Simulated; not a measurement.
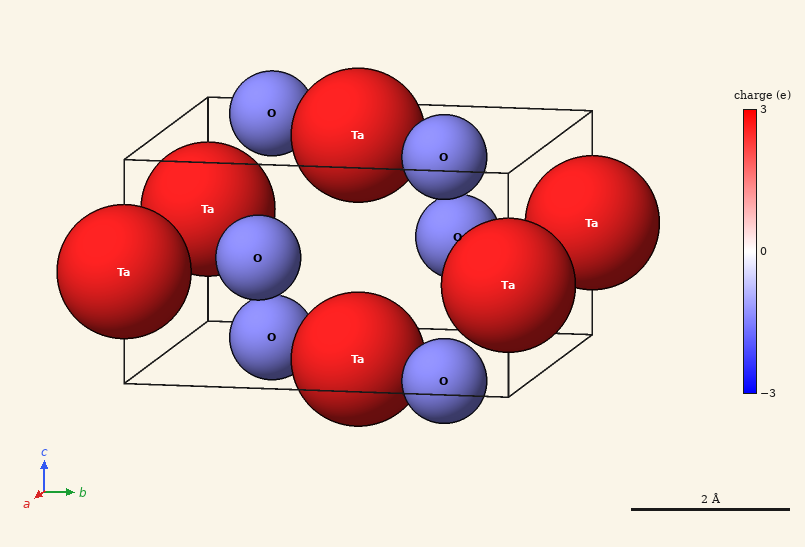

Structure drawing (spheres-only), viewed slightly off an axis. The edges of the simulation cell are marked. The atoms of this TaO$_{2}$ cell are coloured by their Bader charge.

Calculation details: DFT r2SCAN, scalar-relativistic, plane waves, PAW; a kinetic-energy cutoff of 500 eV, an 8×8×14 grid in reciprocal space, Gaussian smearing of 0.1 eV, no spin polarisation.

Question: Which element is the most positive, and which the most negative?

Answer: Most positive: Ta; most negative: O. Charges: about Ta +2.6 e; O -1.3 e.

The initial geometry was a structure listed in the Materials Project. Earlier steps of the study, as a rule a relaxation of our own, may have changed the cell and positions, so they can lie some per cent off the listed ones. It went into a calculation with the program.

At this level of theory the run's own cell isn't at rest (stretched, at -6 GPa), so its distances can differ from those at equilibrium, the more so the softer the solid.

A run of the r2SCAN single point behind this (6 atoms in its input) needed 3.8 min (wall time) on one thread of Intel Xeon Platinum 8259CL (Skylake/Cascade Lake), with a peak memory of 0.83 GiB. The host was shared, so the time is rough. The program was a development build.
